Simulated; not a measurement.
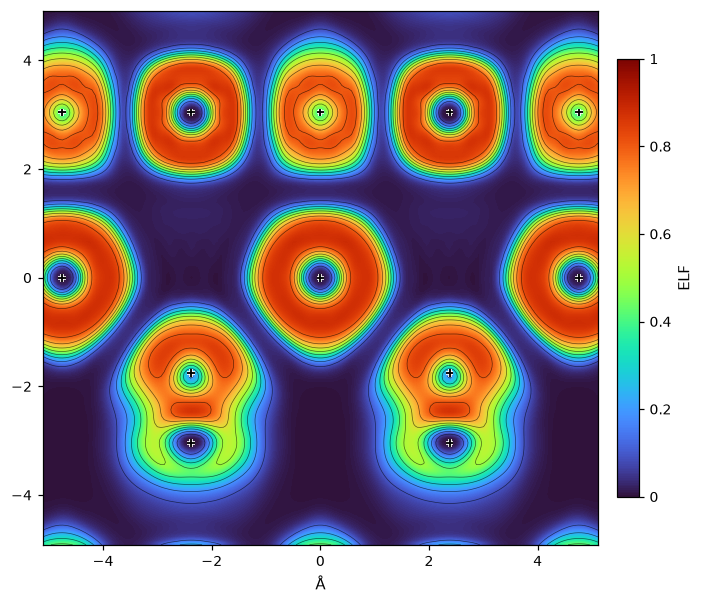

The ELF on a plane through atoms (crosses mark nuclei in the plane).

These are results of DFT PBEsol, scalar-relativistic, plane waves, PAW, not measurements.

Candidates:
A. AgCl, a = 3.33 Å, b = 3.33 Å, c = 3.33 Å, α = 90.00°, β = 90.00°, γ = 90.00°. Space group Pm-3m; a cell that goes back to a database of computed crystals (as listed there, or changed since), not necessarily the ambient phase.
B. RbSrCO3F, a = 5.27 Å, b = 5.27 Å, c = 4.76 Å, α = 90.00°, β = 90.00°, γ = 120.00°. Space group P-6m2; a cell that goes back to a database of computed crystals (as listed there, or changed since), not necessarily the ambient phase.
C. Cs2InSbBr6, a = 14.06 Å, b = 8.08 Å, c = 8.20 Å, α = 90.00°, β = 125.40°, γ = 90.00°. Space group C2/m; a cell that goes back to a database of computed crystals (as listed there, or changed since), not necessarily the ambient phase.

**Which system is this?**

Candidate B: RbSrCO3F on the (110) plane of the conventional cell, which holds Rb, Sr, C, O and F. C–O (1.29 Å): the ELF peaks at about 0.85 between the atoms. Sr–F (2.38 Å): the ELF is about 0.10 at the midpoint: a closed-shell, largely ionic contact.

Cost: 3 timed runs behind this (PBEsol cell relaxation; inputs of 2 to 10 atoms) took 2.7 s to 9.3 min of wall time each, on 2 to 4 threads of various Arm Neoverse processors. Launch command of the longest: `dft run input.yaml --threads 2 --pin off --max-ram 5120MiB --backend cpu --events-out ev --progress --plain --runs-dir out`. The hosts were shared with other jobs. The program was a development build.
